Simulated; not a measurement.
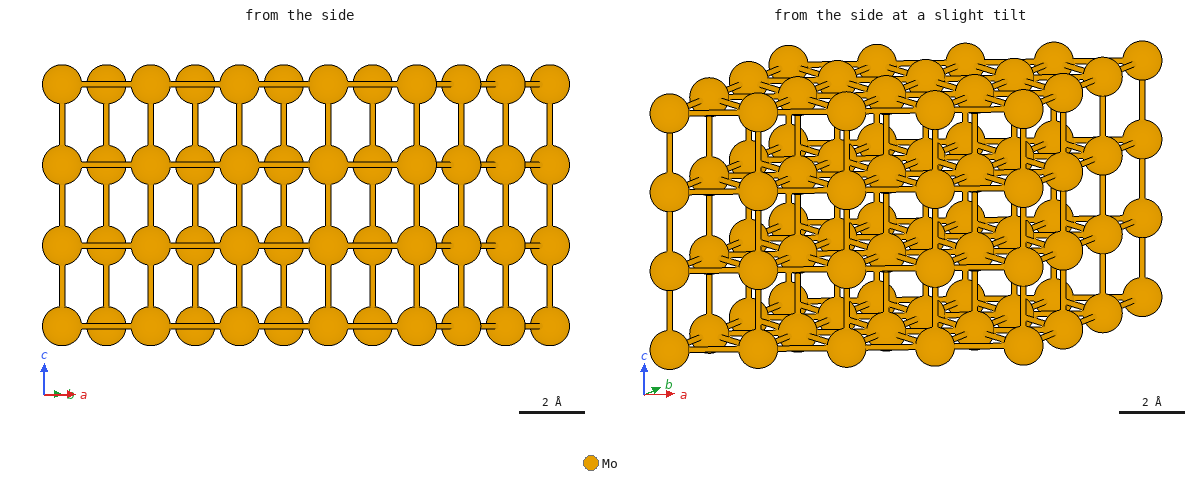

A ball-and-stick picture of a periodic slab, seen from the side and from the side at a slight tilt. The surface normal points up in side views; the vacuum is left out. 4×3 cells are drawn in the plane, with atoms at the edges repeated.

The cell holds 4 Mo.

What is the thickness of the slab?

Answer. About 7 Å from the lowest to the highest atom.

Give the sequence of planes from the top.

Answer. Four planes: Mo / Mo / Mo / Mo.

Origin of the cell: a structure listed in the Materials Project. The crystal was then opened or pressed together across a cut. The program was used for an electronic-structure calculation on it.

Run time: the PBEsol single point behind this (4 atoms in its input) took 23 s of wall time on 2 threads of Arm Neoverse V2, with a peak memory of 0.81 GiB. The host was shared with other jobs. The program was a development build.
